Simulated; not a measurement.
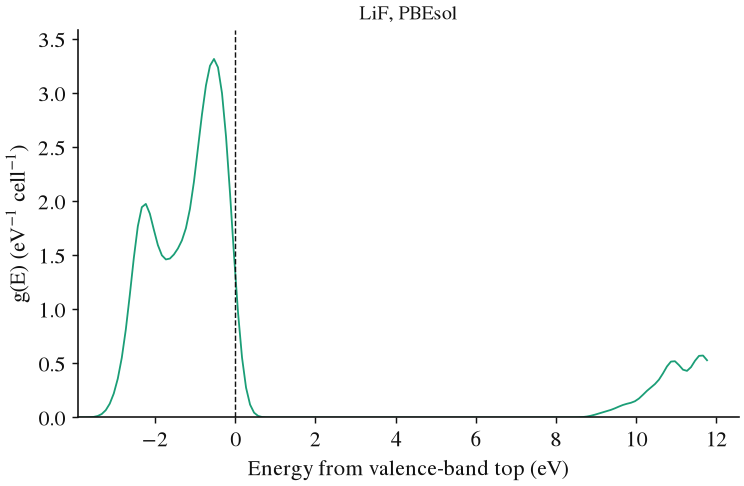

Density of states. Energies are counted from the top of the valence band. The DOS curve is built from the levels of the k mesh with Gaussians 0.55 eV wide, which also blur the band edges; ripples of that width can come from the mesh.

Structure: rocksalt LiF, space group Fm-3m, 2 atoms in the primitive cell; cubic a = 4.028 Å.

Level of theory: PBEsol, all-electron LAPW, non-relativistic, no spin polarisation, no spin-orbit coupling, 11×11×11 k mesh.

Question: Metal or insulator, going by the density of states?

Answer: There is a gap; over the k points computed it is 8.94 eV (direct to within 0.02 eV).

Question: Where is the tallest peak of the filled states in the window?

Answer: Within the window shown, the tallest peak of the filled states lies 0.5 eV under the valence-band top, at about 3.3 states per eV and cell.

LDA, GGA and most meta-GGA functionals understate gaps.

Run time: the PBEsol band structure behind this (2 atoms in its input) took 5.6 s (wall time) on one thread of Arm Neoverse V1. The host was shared with other jobs. The program was a development build.
